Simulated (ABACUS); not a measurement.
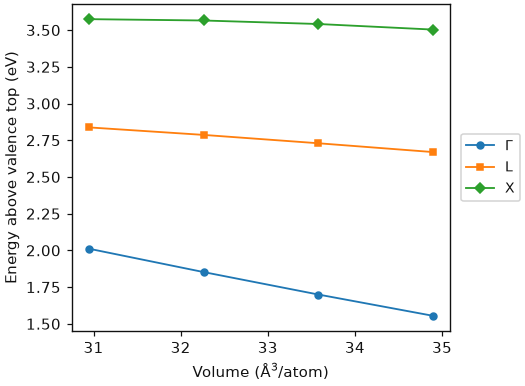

Lowest conduction level at each named k point, counted from the valence-band top at Γ.

System: zincblende CdTe, space group F-43m (No. 216), 2 atoms in the primitive cell. The cell is scaled uniformly. Computed with ABACUS 3.10.1: HLE16, GBRV ultrasoft 1.5 PBE, no spin polarisation, no spin-orbit coupling, 6×6×6 k mesh, 544 eV cutoff.

Q: How does each level move from 30.95 Å³/atom to 34.90 Å³/atom?

A: Γ falls by 0.46 eV, L falls by 0.17 eV and X falls by 0.07 eV.

Q: Which of these conduction levels is lowest, and does that change?

A: The lowest is the one at Γ, over the whole range, so among these points the gap stays direct.

Q: What are the deformation potentials dE/d ln V?

A: Straight lines against ln V have slopes of −3.8 eV at Γ, −1.4 eV at L and −0.6 eV at X.

The values:
| volume | Γ (eV) | L (eV) | X (eV) |
| --- | --- | --- | --- |
| 30.95 Å³/atom | 2.01 | 2.84 | 3.57 |
| 32.26 Å³/atom | 1.85 | 2.79 | 3.57 |
| 33.58 Å³/atom | 1.70 | 2.73 | 3.54 |
| 34.90 Å³/atom | 1.55 | 2.67 | 3.50 |

The potentials were made for a functional far from this one. The potentials were made for another functional. Spin-orbit coupling is left out, which matters for Te.

Timing: 4 timed runs behind this (HLE16 equation of state; inputs of 2 atoms) took 14 to 15 s of wall time each, on 4 MPI ranks of Intel Xeon 6975P-C (Granite Rapids). The hosts were shared with other jobs, which can slow a run.
